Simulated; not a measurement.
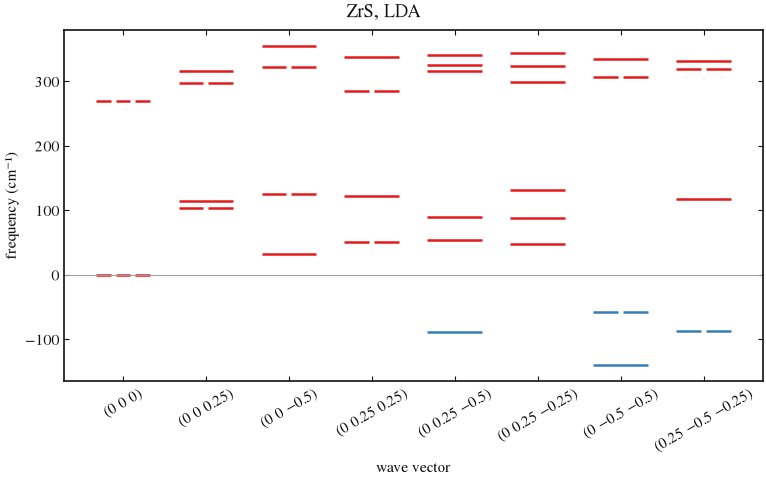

The plot gives the computed phonon frequencies at several wave vectors (in fractions of the reciprocal vectors of the given cell) for ZrS, space group Fm-3m (No. 225). Imaginary frequencies are drawn as negative.

The given structure:
```xyz
2
Lattice="0.0000 2.5681 2.5681 2.5681 0.0000 2.5681 2.5681 2.5681 0.0000" Properties=species:S:1:pos:R:3 pbc="T T T"
Zr    0.0000    0.0000    0.0000
S     2.5681    2.5681    2.5681
```

How it was computed, with an electronic-structure code: harmonic phonon frequencies at the irreducible points of a q mesh with atoms at rest in the given cell, q in fractions of the reciprocal cell vectors, no long-range term at q = 0, imaginary frequencies are negative, the first points where there are many; plane waves with PAW datasets. Level: LDA, no spin polarisation.

| setting | value |
| --- | --- |
| wave cutoff | 420 eV |
| k mesh | 16×16×16 |
| occupations | Fermi–Dirac |
| smearing width | 0.15 eV |
| pressure | 0 GPa |
| phonon method | linear response |
| q mesh | 4×4×4 |

Is the structure dynamically stable by these modes?

Answer. Imaginary modes appear at (0 0.25 −0.5), (0 −0.5 −0.5) and (0.25 −0.5 −0.25), the softest at 140.8i cm⁻¹, so the structure is dynamically unstable.

What is the highest frequency?

Answer. The highest mode among the wave vectors computed lies at 354.5 cm⁻¹, at (0 0 −0.5).

Caveats: metal sensitive to the k mesh; vibrations at or below zero.

The computed values:

| at | frequency (cm⁻¹) |
| --- | --- |
| (0 0 0) | 0.0 |
| (0 0 0) | 0.0 |
| (0 0 0) | 0.0 |
| (0 0 0) | 269.2 |
| (0 0 0) | 269.2 |
| (0 0 0) | 269.2 |
| (0 0 0.25) | 102.9 |
| (0 0 0.25) | 102.9 |
| (0 0 0.25) | 114.1 |
| (0 0 0.25) | 297.8 |
| (0 0 0.25) | 297.8 |
| (0 0 0.25) | 316.1 |
| (0 0 −0.5) | 32.2 |
| (0 0 −0.5) | 124.8 |
| (0 0 −0.5) | 124.8 |
| (0 0 −0.5) | 321.5 |
| (0 0 −0.5) | 321.5 |
| (0 0 −0.5) | 354.5 |
| (0 0.25 0.25) | 50.9 |
| (0 0.25 0.25) | 50.9 |
| (0 0.25 0.25) | 121.3 |
| (0 0.25 0.25) | 284.8 |
| (0 0.25 0.25) | 284.8 |
| (0 0.25 0.25) | 337.9 |
| (0 0.25 −0.5) | −88.8 |
| (0 0.25 −0.5) | 53.5 |
| (0 0.25 −0.5) | 88.9 |
| (0 0.25 −0.5) | 316.4 |
| (0 0.25 −0.5) | 324.7 |
| (0 0.25 −0.5) | 340.3 |
| (0 0.25 −0.25) | 48.1 |
| (0 0.25 −0.25) | 88.6 |
| (0 0.25 −0.25) | 130.7 |
| (0 0.25 −0.25) | 299.1 |
| (0 0.25 −0.25) | 323.0 |
| (0 0.25 −0.25) | 344.1 |
| (0 −0.5 −0.5) | −140.8 |
| (0 −0.5 −0.5) | −58.2 |
| (0 −0.5 −0.5) | −58.2 |
| (0 −0.5 −0.5) | 306.3 |
| (0 −0.5 −0.5) | 306.3 |
| (0 −0.5 −0.5) | 334.0 |
| (0.25 −0.5 −0.25) | −87.2 |
| (0.25 −0.5 −0.25) | −87.2 |
| (0.25 −0.5 −0.25) | 118.0 |
| (0.25 −0.5 −0.25) | 318.6 |
| (0.25 −0.5 −0.25) | 318.6 |
| (0.25 −0.5 −0.25) | 332.0 |

Cost: a run of the LDA phonon calculation behind this took 23 min of wall time on 2 threads of Arm Neoverse N1, with a peak memory of 3.9 GiB. Launch command: `dft run input.yaml --threads 2 --pin off --max-ram 6144MiB --backend cpu --events-out ev --progress --plain --runs-dir out`. The host was shared, and the program was a development build.
